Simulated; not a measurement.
Input file:

```
crystal:
  lattice:
    - [4.063668, 0.0, 0.0]
    - [0.0, 4.063668, 0.0]
    - [0.0, 0.0, 4.063668]
  atoms:
    - { symbol: Ba, position: [0.0, 0.0, 0.0], spin: 0.01 }
    - { symbol: Ru, position: [0.5, 0.5, 0.5], spin: 1.38 }
    - { symbol: O, position: [0.5, 0.5, 0.0], spin: 0.2 }
    - { symbol: O, position: [0.5, 0.0, 0.5], spin: 0.2 }
    - { symbol: O, position: [0.0, 0.5, 0.5], spin: 0.2 }
magnetization:
  spin_polarized: true
basis:
  ecutwfc: 500
  fft_grid_basis: typed
kpoints:
  mp_grid: { grid: [6, 6, 6] }
hamiltonian:
  xc: pbe
scf:
  occupations: { method: gaussian, width: 0.05 }
  n_extra_bands: 8
output:
  forces: true
  stress: false
  eigenvalues: true
  bader: false
  write_density: false
  volumetric_format: npy
  populations: true
  band_densities:
    - { e_range: [-0.25, 0.25] }
    - { e_range: [-1.2, 0.0] }
    - { e_range: [0.0, 1.2] }
    - { e_range: [-7.46, -4.96] }
    - { e_range: [-4.96, -2.48] }
    - { e_range: [-12.31, -11.24] }
    - { e_range: [-19.18, -17.69] }
  dos:
    e_range: [-30, 8]
    de: 0.02
    method: { smearing: { sigma: 0.03, scheme: gaussian } }
    projected: { site_lists: { Ba: [Ba], O: [O], Ru: [Ru] } }
checkpoint:
  read: start.run
  write: ck
  compress: false
  write_wavefunctions: false
  write_every: 100000
```

Launched as:

```sh
dft run input.yaml --threads 2 --pin off --max-ram 4096MiB --backend cpu --events-out ev --progress --plain --runs-dir out
```

The picture shows the conventional cell (a = 4.06 Å, b = 4.06 Å, c = 4.06 Å, α = 90.00°, β = 90.00°, γ = 90.00°).

Space group Pm-3m; spin-polarised. It comes out metallic at this level (no Hubbard term), which in such compounds can be an artefact. Net moment 2.5 μB in the 5-atom cell of the calculation; other magnetic orders weren't tried. The cell comes from a database of computed structures, not from a measurement.

Method: DFT PBE, scalar-relativistic, plane waves, PAW.

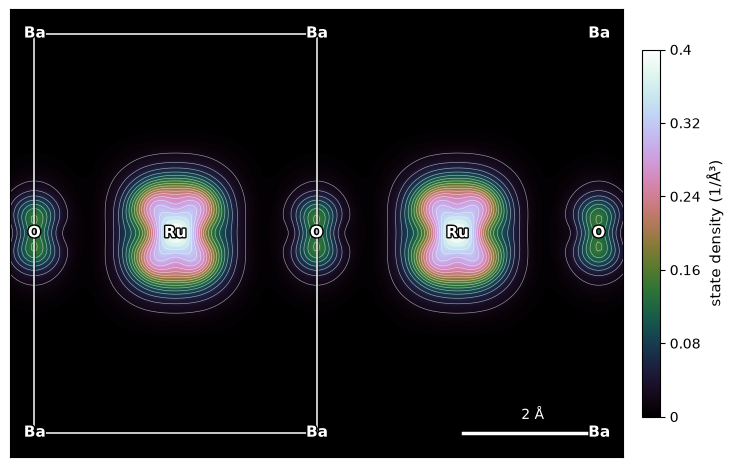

BaRuO3. Density of the Kohn–Sham states from −0.25 to +0.25 eV about the Fermi level (the states at the Fermi level), scaled to one electron a cell: a map on the (110) plane of the conventional cell.

In a PAW calculation such maps are meaningful between the atoms, not at the nuclei.

Which atoms and orbitals make up these states?

Löwdin projections on the PAW files' atomic orbitals give Ru 4d (65 %) and O 2p (30 %).
In space (atomic cells sized by Bader volumes) the density divides as Ru about 60 %, O about 40 % and Ba little.
It nearly vanishes midway along the shortest Ba–O contact.
Its net spin polarisation is −35 % (up less down).
Little of the density lies between the atoms' surroundings.

Of two timed runs behind this (inputs of 5 atoms), the shorter needed 8.7 s of wall time and the longer 56 s, on 2 threads of Intel Xeon at 2.5 GHz (Skylake/Cascade Lake). The hosts were shared with other jobs. The program was a development build.
